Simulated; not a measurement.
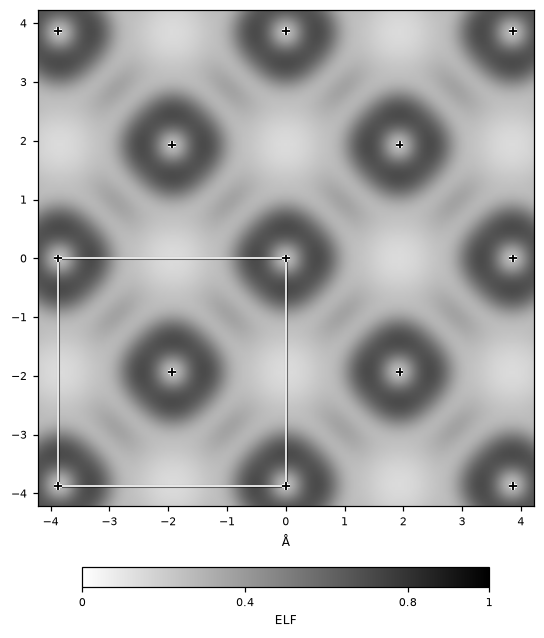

The electron localisation function on a plane through atoms (crosses mark nuclei in the plane).

Method: DFT PBE, scalar-relativistic, plane waves, PAW.

Candidates:
A. Ir18NO (slab), a = 7.74 Å, b = 4.74 Å, c = 27.08 Å, α = 90.00°, β = 90.00°, γ = 114.09°. Relaxed with some atoms held in place (force components of up to 2.0 eV/Å remain on those); computed without spin polarisation.
B. InAgSe2, a = 6.19 Å, b = 6.19 Å, c = 12.07 Å, α = 90.00°, β = 90.00°, γ = 90.00°. Space group I-42d.
C. Ir, a = 3.87 Å, b = 3.87 Å, c = 3.87 Å, α = 90.00°, β = 90.00°, γ = 90.00°. Space group Fm-3m; computed without spin polarisation.

**Which system is this?**

Candidate C: Ir on the (001) plane of the conventional cell, which holds Ir. Ir–Ir (2.74 Å): the ELF is about 0.35 at the midpoint.

Run times: 3 timed runs behind this took 10 s to 13 min of wall time each, on 1 to 4 threads of Arm Neoverse V1 or Intel Xeon Platinum 8259CL (Skylake/Cascade Lake). The hosts were shared, and the program was a development build.
